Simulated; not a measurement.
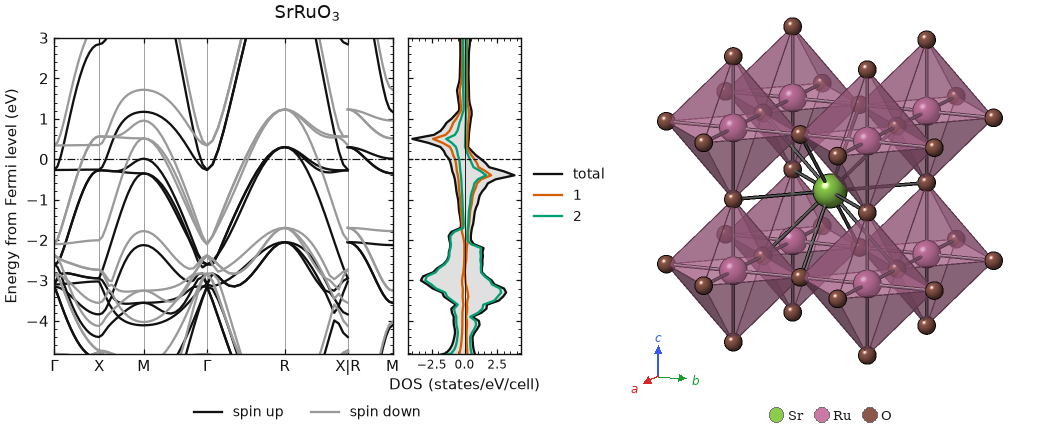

Band structure and density of states, beside the structure. Energies are counted from the Fermi level. The partial curves are projected on Löwdin-orthogonalised atomic shells. Spin-down states are drawn negative.

Calculation on SrRuO$_{3}$, space group Pm-3m (No. 221), 5 atoms in the cell.

Method: DFT PBE, scalar-relativistic, plane waves, PAW, spin-polarised, 10×10×10 k mesh.

### The numbered curves are projections. Which is which? The candidates: O 2p, Ru 4d.

1 is Ru 4d; 2 is O 2p.

### Does this material conduct, going by its bands?

A metal: 5 spin-up and 3 spin-down bands cross the Fermi level along this path.

Run time: the run behind this (5 atoms in its input, 3 SCF iterations) took 70 s of wall time on one thread (processor not recorded). The program was a development build.
